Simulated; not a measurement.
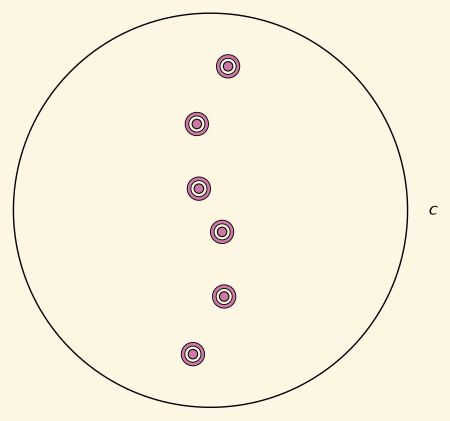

Stereographic projection: filled dots lie in the upper hemisphere, open rings in the lower. The a axis points at the viewer. The poles are all faces of one general form. Computed from the symmetry operations of a computed or model structure of composition HfTe2.

Which point group is this?

Answer. -3m (D3d), order 12, trigonal system: one threefold axis, three twofold axes, three mirror planes, an inversion centre.

Which physical properties does it allow?

Answer. It is centrosymmetric, so neither piezoelectric nor pyroelectric; it is not chiral.

Timing: a run of the PBE+D3(BJ) cell relaxation behind this took 1.9 min (wall time) on one thread of Arm Neoverse V2. Shared host; development build.
